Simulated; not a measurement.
Consider P (slab).

Input file:

```
crystal:
  lattice:
    - [9.9675727755, 0.0, 0.0]
    - [0.0, 8.3337250862, 0.0]
    - [0.0, 0.0, 18.1683548588]
  atoms:
    - { symbol: P, position: [0.1666666667, 0.4640485946, 0.4403260539] }
    - { symbol: P, position: [0.1666666667, 0.9640485946, 0.4403260539] }
    - { symbol: P, position: [0.5, 0.4640485946, 0.4403260539] }
    - { symbol: P, position: [0.5, 0.9640485946, 0.4403260539] }
    - { symbol: P, position: [0.8333333333, 0.4640485946, 0.4403260539] }
    - { symbol: P, position: [0.8333333333, 0.9640485946, 0.4403260539] }
    - { symbol: P, position: [0.3333333333, 0.2859514054, 0.4403260539] }
    - { symbol: P, position: [0.3333333333, 0.7859514054, 0.4403260539] }
    - { symbol: P, position: [0.6666666667, 0.2859514054, 0.4403260539] }
    - { symbol: P, position: [0.6666666667, 0.7859514054, 0.4403260539] }
    - { symbol: P, position: [0.0, 0.2859514054, 0.4403260539] }
    - { symbol: P, position: [0.0, 0.7859514054, 0.4403260539] }
    - { symbol: P, position: [0.5, 0.0359514054, 0.5596739461] }
    - { symbol: P, position: [0.5, 0.5359514054, 0.5596739461] }
    - { symbol: P, position: [0.8333333333, 0.0359514054, 0.5596739461] }
    - { symbol: P, position: [0.8333333333, 0.5359514054, 0.5596739461] }
    - { symbol: P, position: [0.1666666667, 0.0359514054, 0.5596739461] }
    - { symbol: P, position: [0.1666666667, 0.5359514054, 0.5596739461] }
    - { symbol: P, position: [0.3333333333, 0.2140485946, 0.5596739461] }
    - { symbol: P, position: [0.3333333333, 0.7140485946, 0.5596739461] }
    - { symbol: P, position: [0.6666666667, 0.2140485946, 0.5596739461] }
    - { symbol: P, position: [0.6666666667, 0.7140485946, 0.5596739461] }
    - { symbol: P, position: [0.0, 0.2140485946, 0.5596739461] }
    - { symbol: P, position: [0.0, 0.7140485946, 0.5596739461] }
basis:
  ecutwfc: 420
kpoints:
  mp_grid: { grid: [2, 3, 1] }
hamiltonian:
  xc: pbe
  dispersion: d3bj
scf:
  occupations: { method: gaussian, width: 0.1 }
output:
  forces: true
  eigenvalues: true
  write_density: true
  write_potential: true
  elf: true
  volumetric_format: npy
relax:
  adjacent_minimum: "off"
  f_tol: 0.03
  max_steps: 70
  constraints: [{ sites: [0, 1, 2, 3, 4, 5, 6, 7, 8, 9, 10, 11] }]
efield:
  axis: 3
  dipole_correction: true
  ramp_width: 0.04
```

Run with:

```sh
dft run input.yaml --threads 4 --pin off --max-ram 12288MiB --backend cpu --events-out ev --progress --plain --runs-dir out
```

The fields are those of the run's last geometry, not of the input's.

Theory: DFT PBE+D3(BJ), scalar-relativistic, plane waves, PAW.

Q: What can the converged valence pseudo-density and electron localisation function tell about the bonding?

A: P–P (2.23 Å): the density is about 0.75 e/Å³ at the midpoint; the ELF peaks at about 0.90 between the atoms: a shared electron pair.

Q: Does the calculation make it a metal, or give it a gap?

A: It is gapped, with a Kohn–Sham gap of 0.31 eV at the computed k-points, an upper bound to the gap of this method.

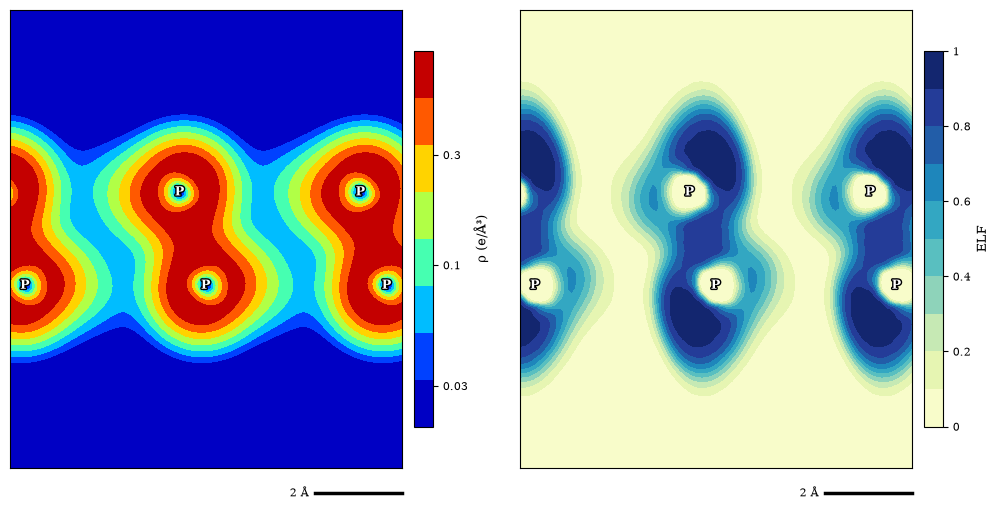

Computed valence pseudo-density and electron localisation function on the (100) plane of the calculation cell, a cut from vacuum to vacuum, in this order. 

In a PAW calculation such maps are meaningful between the atoms, not at the nuclei.

Time and hardware: a run of the PBE+D3(BJ) relaxation behind this (24 atoms in its input) took 27 s (wall time) on 4 threads of Intel Xeon Platinum 8488C (Sapphire Rapids), with a peak memory of 2.2 GiB. The host was shared with other jobs. The program was a development build.
